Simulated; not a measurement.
**Molecular dynamics of Ga$_{8}$GeN$_{8}$ (part 5 of 5)**

Ga$_{8}$GeN$_{8}$ (defect cell, 17 atoms in the cell); DFT PBE, scalar-relativistic, plane waves, PAW, PAW set soft_1, no spin polarisation; cutoff 420 eV, 2×3×3 k-mesh, Fermi–Dirac smearing of 0.1 eV. The structure derives from a Materials Project entry. It belongs to a series of runs on one base structure; here: dynamics from the start.

Geometry of the input (Å; fractional positions):
```
-3.1889  -5.5234  0.0000
4.7834  -2.7617  0.0000
0.0000  0.0000  5.1924
Ga 0.4940  0.6588  0.4830
Ga 0.4953  0.3179  0.9691
N  0.5030  0.6333  0.8464
N  0.4975  0.3411  0.3339
Ga 0.2710  0.1432  0.4300
Ga 0.2681  0.8016  0.9791
N  0.3244  0.0998  0.7934
N  0.2512  0.8091  0.3425
Ga -0.0112  0.7211  0.5322
Ga 0.0207  0.3828  1.1176
N  -0.0070  0.6687  0.9160
N  -0.0197  0.3639  0.4769
Ga 0.7155  0.1572  0.4797
Ga 0.7289  0.8134  0.9962
N  0.7192  0.1331  0.8529
N  0.7310  0.8314  0.3606
Ge 0.0186  0.1212  0.7819
```

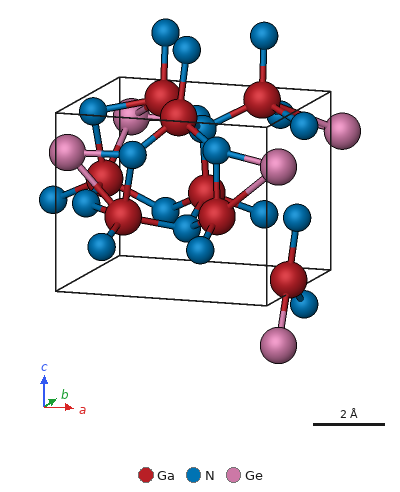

Figure 1. The geometry at step 217 of the log (ball-and-stick view of the cell of the calculation, seen slightly off an axis; bonded neighbours outside the cell are drawn too).

**Trajectory as extended XYZ, continued**
```
17
Lattice="-3.1889 -5.5234 0.0000 4.7834 -2.7617 0.0000 0.0000 0.0000 5.1924" Properties=species:S:1:pos:R:3:forces:R:3 step=189 time_fs=189.0 energy=-37626.90053 temperature=564.3
Ga    1.6757   -4.6804    2.4090   -2.0280  -0.7814  -2.1378
Ga   -0.0669   -3.6246    4.9189   -0.1898  -0.2220  -0.9517
N     1.4054   -4.4398    4.1630    0.5719  -1.3077   2.0131
N     0.0010   -3.7364    1.5386    1.2951  -0.9027   1.4504
Ga    0.0019   -1.9779    2.1100   -0.7852   0.4219   0.5162
Ga    2.9402   -3.6500    4.9319    0.3691  -0.1987   0.3019
N    -0.4932   -2.0896    4.0281   -1.1211  -0.3415  -0.8334
N     3.1289   -3.8873    1.6325    0.4390   1.4063  -1.0719
Ga    3.3613   -2.0923    2.5006    0.3199   0.0226   0.6608
Ga    1.7939   -0.9816    5.6118    1.3440  -0.4359  -0.7610
N     3.1854   -1.7476    4.4670   -0.2081  -0.5168   0.8450
N     1.7289   -0.9745    2.2254    0.0291  -0.1322   1.1031
Ga   -1.5552   -4.3886    2.3341   -1.0813  -0.5109   0.2793
Ga    1.5928   -6.2967    4.9780   -0.4194   0.5578  -0.9184
N    -1.6202   -4.4304    4.2796    0.0892   1.1728  -0.4654
N     1.4202   -6.4829    1.6195    2.2816   0.9212   1.4924
Ge    0.4427   -0.4729    4.0092   -0.9060   0.8469  -1.5225
17
Lattice="-3.1889 -5.5234 0.0000 4.7834 -2.7617 0.0000 0.0000 0.0000 5.1924" Properties=species:S:1:pos:R:3:forces:R:3 step=194 time_fs=194.0 energy=-37626.95734 temperature=552.8
Ga    1.6590   -4.7019    2.4010   -2.0295  -0.3523  -1.3743
Ga   -0.0598   -3.6305    4.9218   -0.8254   0.0939  -1.6871
N     1.4084   -4.4456    4.1907    0.5870  -1.3453   0.9971
N    -0.0464   -3.7158    1.5214    1.7813  -1.3794   1.8126
Ga   -0.0076   -1.9789    2.1024   -1.1477   0.7578   0.7299
Ga    2.9494   -3.6401    4.9169    0.1444  -0.1621   0.4244
N    -0.5114   -2.0734    4.0263   -0.6889  -0.8380  -0.7484
N     3.0887   -3.8970    1.6080    0.9824   1.5664  -0.7386
Ga    3.3741   -2.0936    2.4938    0.3268  -0.1674   0.6188
Ga    1.7931   -0.9729    5.6220    1.0754  -0.2933  -2.3707
N     3.1806   -1.7241    4.4814   -0.3434  -0.6328   0.6110
N     1.7327   -1.0291    2.1752    0.1008   0.1318   2.6105
Ga   -1.5568   -4.3962    2.3249   -1.0123  -0.6360   0.3667
Ga    1.5836   -6.2973    4.9788   -0.2268   0.6677  -0.5685
N    -1.6410   -4.4143    4.2431    0.5375   1.2239  -0.2267
N     1.4882   -6.4950    1.6466    1.3553   0.7707   0.8354
Ge    0.4314   -0.4567    4.0042   -0.6169   0.5944  -1.2922
17
Lattice="-3.1889 -5.5234 0.0000 4.7834 -2.7617 0.0000 0.0000 0.0000 5.1924" Properties=species:S:1:pos:R:3:forces:R:3 step=200 time_fs=200.0 energy=-37627.17246 temperature=609.6
Ga    1.6338   -4.7208    2.3905   -1.4814   0.6208  -0.6599
Ga   -0.0331   -3.6212    4.9224   -1.2863  -0.1696  -1.4115
N     1.4276   -4.5196    4.2364    0.0347  -0.2594   0.0662
N    -0.0602   -3.7234    1.5553    2.4026  -1.1352   0.7915
Ga   -0.0173   -1.9661    2.1106   -1.6358   0.4714   0.4321
Ga    2.9545   -3.6359    4.9097   -0.1375  -0.1140   0.2174
N    -0.5606   -2.0781    4.0204   -0.0029  -0.8268  -0.6960
N     3.0603   -3.8757    1.5664    1.1112   1.2111   0.3426
Ga    3.3883   -2.0950    2.5000    0.4436   0.0240   0.3222
Ga    1.8088   -0.9732    5.6170    0.5347  -0.0042  -2.9408
N     3.1782   -1.7041    4.5068   -0.3745  -0.9181   0.2866
N     1.7120   -1.0762    2.1527    0.5106   0.3697   3.1743
Ga   -1.5573   -4.3917    2.3125   -0.5332  -1.0872   0.9377
Ga    1.5648   -6.2936    4.9875    0.3470   0.2664   0.0386
N    -1.6684   -4.3987    4.2166    1.0139   1.0068   0.2182
N     1.5984   -6.4787    1.6928   -0.7616   0.1623  -0.2971
Ge    0.4156   -0.4461    3.9903   -0.1850   0.3823  -0.8221
17
Lattice="-3.1889 -5.5234 0.0000 4.7834 -2.7617 0.0000 0.0000 0.0000 5.1924" Properties=species:S:1:pos:R:3:forces:R:3 step=206 time_fs=206.0 energy=-37627.17140 temperature=452.3
Ga    1.6096   -4.7308    2.3851   -0.7782   1.7493  -0.3391
Ga   -0.0217   -3.6119    4.9169   -1.0900  -0.6510  -0.4423
N     1.4307   -4.5853    4.2587   -0.2434   1.0708  -0.2281
N    -0.0460   -3.7481    1.6164    2.6647  -0.6672  -0.6279
Ga   -0.0246   -1.9496    2.1131   -1.9664  -0.1146   0.2756
Ga    2.9589   -3.6404    4.9095   -0.5212  -0.1009  -0.1097
N    -0.5998   -2.0931    4.0353    0.5593  -0.1328  -0.9984
N     3.0688   -3.8350    1.5413    0.7587   0.5144   1.3781
Ga    3.4107   -2.0863    2.5147    0.2999   0.0292   0.1658
Ga    1.8305   -0.9851    5.5883   -0.5676   0.5009  -1.1446
N     3.1516   -1.6819    4.5458    0.5877  -1.4430  -0.4589
N     1.7016   -1.1537    2.1656    0.7766   0.9553   1.9899
Ga   -1.5586   -4.3785    2.3200   -0.2006  -1.4282   0.9891
Ga    1.5565   -6.2929    5.0074    0.5934  -0.3210   0.2082
N    -1.6729   -4.3734    4.2001    0.8216   0.5325   0.6608
N     1.6535   -6.4441    1.7148   -1.7873  -0.5491  -0.8859
Ge    0.4048   -0.4253    3.9729    0.0927   0.0554  -0.4325
17
Lattice="-3.1889 -5.5234 0.0000 4.7834 -2.7617 0.0000 0.0000 0.0000 5.1924" Properties=species:S:1:pos:R:3:forces:R:3 step=211 time_fs=211.0 energy=-37627.11257 temperature=546.5
Ga    1.5980   -4.7261    2.3761   -0.2361   2.3876   0.2501
Ga   -0.0114   -3.5997    4.9171   -1.0944  -0.8609   0.4830
N     1.4012   -4.5721    4.2691    0.5922   0.4577  -0.5326
N     0.0213   -3.7718    1.6593    1.2633  -0.4079  -1.1228
Ga   -0.0319   -1.9463    2.1121   -2.2439  -0.7487   0.1769
Ga    2.9566   -3.6559    4.9058   -0.4458  -0.1000   0.0002
N    -0.5956   -2.1228    4.0406    0.2555   1.0362  -1.2341
N     3.1025   -3.8065    1.5510    0.3577   0.1068   1.2232
Ga    3.4272   -2.0818    2.5206    0.0019   0.2393   0.1774
Ga    1.8503   -0.9868    5.5673   -1.9163   1.1470   0.4015
N     3.1190   -1.6711    4.5816    2.0936  -2.0268  -1.4975
N     1.6620   -1.1945    2.1735    1.6291   1.4299   1.3730
Ga   -1.5571   -4.3760    2.3256    0.1026  -1.0703   0.8459
Ga    1.5533   -6.2917    5.0236    0.5045  -0.2444  -0.5144
N    -1.6536   -4.3584    4.2286    0.2381   0.1478   0.2790
N     1.6600   -6.3996    1.6949   -1.3568  -1.5228  -0.2190
Ge    0.4002   -0.4203    3.9611    0.2547   0.0294  -0.0899
17
Lattice="-3.1889 -5.5234 0.0000 4.7834 -2.7617 0.0000 0.0000 0.0000 5.1924" Properties=species:S:1:pos:R:3:forces:R:3 step=217 time_fs=217.0 energy=-37627.18267 temperature=646.7
Ga    1.6143   -4.6938    2.3709    0.2723   1.8419   0.8406
Ga   -0.0102   -3.5678    4.9282   -0.9937  -1.0339   0.9318
N     1.3819   -4.5235    4.2862    1.4423  -0.7309  -0.9797
N     0.0977   -3.8265    1.6682   -0.6614   0.7067  -1.2656
Ga   -0.0508   -1.9518    2.1094   -1.4796  -1.4870  -0.2296
Ga    2.9553   -3.6801    4.9001   -0.0770  -0.0010   0.3431
N    -0.5437   -2.1305    3.9975   -0.6876   1.5639  -0.7380
N     3.1432   -3.7848    1.5764   -0.0876   0.0397   0.3287
Ga    3.4608   -2.0732    2.5283   -0.4128   0.6273  -0.0043
Ga    1.8604   -0.9878    5.5444   -1.8629   1.0236   0.9114
N     3.1421   -1.6841    4.5569    1.7468  -1.8490  -1.0467
N     1.6383   -1.1944    2.1960    2.0412   1.5324   0.4927
Ga   -1.5526   -4.3878    2.3209    0.5852  -0.8956   0.7959
Ga    1.5544   -6.2875    5.0348    0.6831   0.0577  -1.2794
N    -1.6075   -4.3653    4.2501   -0.4749   0.1655   0.1611
N     1.6679   -6.3694    1.6764   -0.8687  -1.7046   0.5731
Ge    0.3862   -0.4152    3.9474    0.8352   0.1432   0.1648
17
Lattice="-3.1889 -5.5234 0.0000 4.7834 -2.7617 0.0000 0.0000 0.0000 5.1924" Properties=species:S:1:pos:R:3:forces:R:3 step=223 time_fs=223.0 energy=-37627.39274 temperature=612.5
Ga    1.6216   -4.6515    2.3732    0.3373   0.4462   0.5676
Ga   -0.0104   -3.5463    4.9449   -1.1144  -0.1580   0.3941
N     1.3804   -4.4757    4.2847    1.6048  -1.5426  -1.0676
N     0.1159   -3.8319    1.6556   -1.0244   1.0154  -1.0727
Ga   -0.0808   -1.9621    2.1177    0.0453  -1.2719  -0.6894
Ga    2.9584   -3.7042    4.8990    0.1638   0.2494   0.8393
N    -0.4863   -2.0653    3.9610   -1.3176  -0.2770   0.6737
N     3.1574   -3.7965    1.6076   -0.4516   0.5117  -0.6249
Ga    3.4964   -2.0629    2.5329   -0.7613   0.7253  -0.4046
Ga    1.8596   -0.9679    5.5192   -0.6990   0.2876   0.9021
N     3.2011   -1.7342    4.5189    0.2548  -1.0846   0.0750
N     1.6485   -1.1551    2.2173    1.5926   1.1783  -0.2090
Ga   -1.5332   -4.4065    2.3232    0.2612  -0.9827   0.8229
Ga    1.5526   -6.2848    5.0224    1.0075   0.3494  -1.2388
N    -1.5583   -4.3738    4.2774   -0.7763   0.5407  -0.0340
N     1.6661   -6.3903    1.6588   -0.4460  -0.5717   1.1884
Ge    0.3826   -0.4039    3.9468    1.3233   0.5842  -0.1220
17
Lattice="-3.1889 -5.5234 0.0000 4.7834 -2.7617 0.0000 0.0000 0.0000 5.1924" Properties=species:S:1:pos:R:3:forces:R:3 step=229 time_fs=229.0 energy=-37627.41630 temperature=534.8
Ga    1.6183   -4.6305    2.3798    0.4263  -0.0119   0.0929
Ga    0.0003   -3.5316    4.9645   -0.2344  -0.1027  -0.2977
N     1.4421   -4.4934    4.2978   -0.4342  -0.9369  -1.1348
N     0.1053   -3.7903    1.6679   -0.3771   0.5092  -1.0962
Ga   -0.0936   -1.9655    2.1269    0.6585  -0.4131  -0.8372
Ga    2.9664   -3.7267    4.9011    0.8783   0.5884   1.2737
N    -0.4725   -2.0382    3.9422   -1.2337  -0.8326   1.4733
N     3.1640   -3.7678    1.6172   -0.6733   0.2579  -0.7214
Ga    3.5291   -2.0553    2.5371   -1.2423   0.8388  -0.9676
Ga    1.8572   -0.9525    5.4981    0.1489  -0.3381   1.0032
N     3.2637   -1.8024    4.4810   -0.7996  -0.2644   0.8685
N     1.6636   -1.1017    2.2456    1.2994   0.9109  -0.8104
Ga   -1.5116   -4.4161    2.3285   -0.5122  -1.0359   0.7538
Ga    1.5553   -6.2775    4.9910    1.1999   0.1037  -0.5260
N    -1.5183   -4.3676    4.3053   -0.9336   0.4535  -0.2283
N     1.6361   -6.4058    1.6388    0.2954   0.1289   1.4247
Ge    0.3828   -0.3708    3.9445    1.5336   0.1441  -0.2705
17
Lattice="-3.1889 -5.5234 0.0000 4.7834 -2.7617 0.0000 0.0000 0.0000 5.1924" Properties=species:S:1:pos:R:3:forces:R:3 step=234 time_fs=234.0 energy=-37627.36113 temperature=558.1
Ga    1.6037   -4.6233    2.3868    0.6990   0.0881  -0.2778
Ga    0.0095   -3.5317    4.9674    0.2649  -0.1285  -0.6023
N     1.4740   -4.5234    4.2966   -1.1286  -0.1834  -1.0581
N     0.1075   -3.7581    1.6519   -0.2477   0.0992  -0.7425
Ga   -0.0976   -1.9683    2.1248    0.9112   0.5133  -0.7762
Ga    2.9819   -3.7266    4.9002    0.7581   0.3300   1.2326
N    -0.4576   -2.0424    3.9358   -1.1218  -0.5821   1.4839
N     3.1601   -3.7350    1.6024   -0.5900  -0.1619  -0.2374
Ga    3.5546   -2.0419    2.5347   -1.6892   0.7462  -1.3411
Ga    1.8580   -0.9506    5.4961    0.2811  -0.4875   1.0285
N     3.2967   -1.8454    4.4536   -1.1046   0.2700   1.3183
N     1.7178   -1.0419    2.2783    0.6137   0.5877  -1.2232
Ga   -1.4983   -4.4073    2.3423   -0.6800  -1.0168   0.5841
Ga    1.5588   -6.2748    4.9684    1.1714  -0.1533   0.3680
N    -1.5123   -4.3550    4.3367   -0.9906   0.2080  -0.4747
N     1.6088   -6.3978    1.6476    0.9129   0.3489   0.8799
Ge    0.3762   -0.3461    3.9372    1.9401  -0.4779  -0.1620
17
Lattice="-3.1889 -5.5234 0.0000 4.7834 -2.7617 0.0000 0.0000 0.0000 5.1924" Properties=species:S:1:pos:R:3:forces:R:3 step=240 time_fs=240.0 energy=-37627.37067 temperature=714.7
Ga    1.5863   -4.6182    2.3928    0.9702   0.4202  -0.6427
Ga    0.0216   -3.5484    4.9548    0.9837  -0.1314  -0.8845
N     1.5020   -4.5436    4.2721   -1.2063   0.3729  -0.4572
N     0.1300   -3.7264    1.5936   -0.3656  -0.2635   0.4886
Ga   -0.0998   -1.9695    2.1115    0.8669   1.1350  -0.3665
Ga    3.0136   -3.7227    4.9108    0.3623  -0.2834   0.7101
N    -0.4282   -2.0808    3.9363   -0.9057   0.6564   0.8084
N     3.1519   -3.7078    1.5910   -0.3281  -0.3532   0.4033
Ga    3.5687   -2.0148    2.5257   -1.9244   0.4636  -1.0985
Ga    1.8631   -0.9518    5.5009    0.0585  -0.3911   0.8920
N     3.2953   -1.8707    4.4632   -0.8558   0.7066   1.1635
N     1.8184   -0.9561    2.2841   -0.1203   0.2284  -1.3077
Ga   -1.4748   -4.4033    2.3550   -0.3196  -0.6025   0.4380
Ga    1.5623   -6.2723    4.9607    0.9067  -0.1949   1.2767
N    -1.5254   -4.3093    4.3985   -1.2196  -0.6977  -1.1393
N     1.6224   -6.3796    1.6999    1.1484   0.3102  -0.3632
Ge    0.3881   -0.3156    3.9168    1.9488  -1.3756   0.0788
```

Run time: the PBE dynamics run behind this (17 atoms in its input) took 27 min of wall time on 2 threads of Intel Xeon Platinum 8488C (Sapphire Rapids), with a peak memory of 0.73 GiB. The command was `dft run input.yaml --threads 2 --pin off --max-ram 5120MiB --backend cpu --events-out ev --progress --plain --runs-dir out`. The host was shared, and the program was a development build.
